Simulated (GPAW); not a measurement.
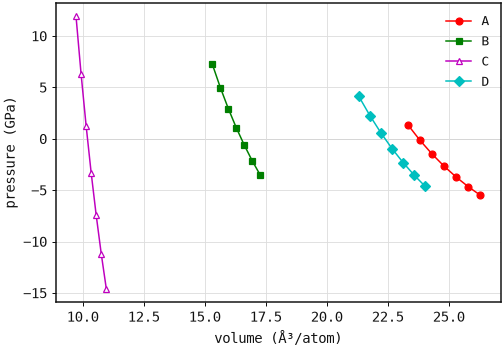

The picture above shows the pressure against volume, with one curve for each compound, for AlAs, BeSe, CdS and SiC (all in space group F-43m (No. 216)). The labels are replaced by letters.

Method: PAW DFT in plane waves, on a grid or in atomic orbitals, no spin polarisation; energies at scaled volumes of the given cell, shape and fractions fixed, counted from the fit's minimum, third-order Birch-Murnaghan fit (GPAW 26.7.0). Level: LDA.

```
       setting                                 value
   occupations                           Fermi–Dirac
smearing width                               0.05 eV
    potentials  GPAW PAW data sets (gpaw data 1.2.1)
```

Question: Which letter stands for which compound?

Answer: A: CdS; B: BeSe; C: SiC; D: AlAs.

Run times: 4 timed runs behind this (LDA equation of state; inputs of 2 atoms) took 46 to 83 s of wall time each, on one thread of various Arm Neoverse and Intel Xeon processors. The hosts were shared with other jobs.
